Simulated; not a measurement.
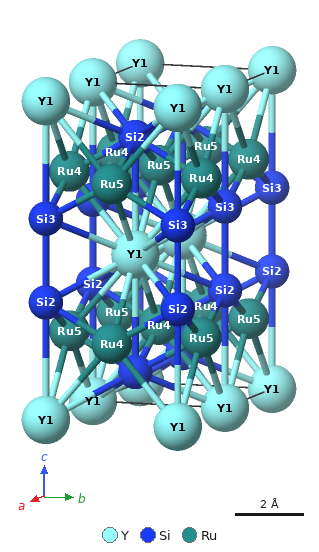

The starting point is crystalline YSi2Ru2 (set up in I4/mmm). The picture is a ball-and-stick view of the conventional cell (2 times the calculation's cell), repeated 2 × 1 × 1 with one cell outlined, seen slightly off an axis. Lengths and directions refer to the drawn axes.

The calculation used DFT PBEsol, scalar-relativistic, plane waves, PAW. Settings: plane-wave cutoff 420 eV; k-point mesh 12 × 12 × 12; occupations gaussian; smearing width 0.1 eV; no spin polarisation.

The variant: The volume is changed by +10.0 %. The cell's shape and the atoms are relaxed at that volume.

Question: Predict the response.

Answer: Energy change: +67.4 meV per atom. The pressure goes from 0.0 to −12.0 GPa. Both are metals. The volume changes by +10.0 %, with a = b 4.136 → 4.247 Å (+2.7 %), c 9.507 → 9.916 Å (+4.3 %). The largest moves relative to the cell, 0.064 Å, are those of Si2 and Si3. Si3 goes along +c. Ru and Y stay in place. Some distances before and after: Si–Si 2.498 → 2.734 Å, Si–Y 3.180 → 3.300 Å, Ru–Y 3.150 → 3.264 Å, Si–Y 3.504 → 3.591 Å. The space group stays I4/mmm (No. 139).

The changed structure in the same view:

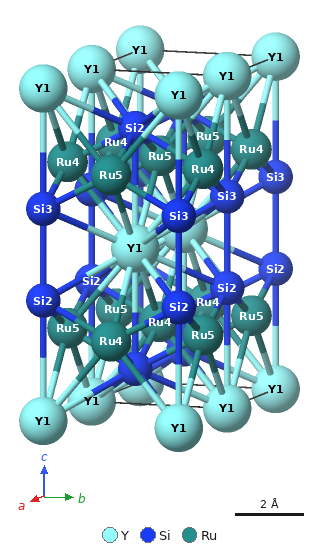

Wall time of the runs with 5 atoms in the input: PBEsol fixed-volume relaxation, 2 min; PBEsol cell relaxation, 2.3 min. They ran on one thread of Arm Neoverse V1. Launch command: `dft run input.yaml --threads 1 --pin off --max-ram 2560MiB --backend cpu --events-out ev --progress --plain --runs-dir out`. Each time covers all that its run computed. The hosts were shared, so the times are rough. The program was a development build.
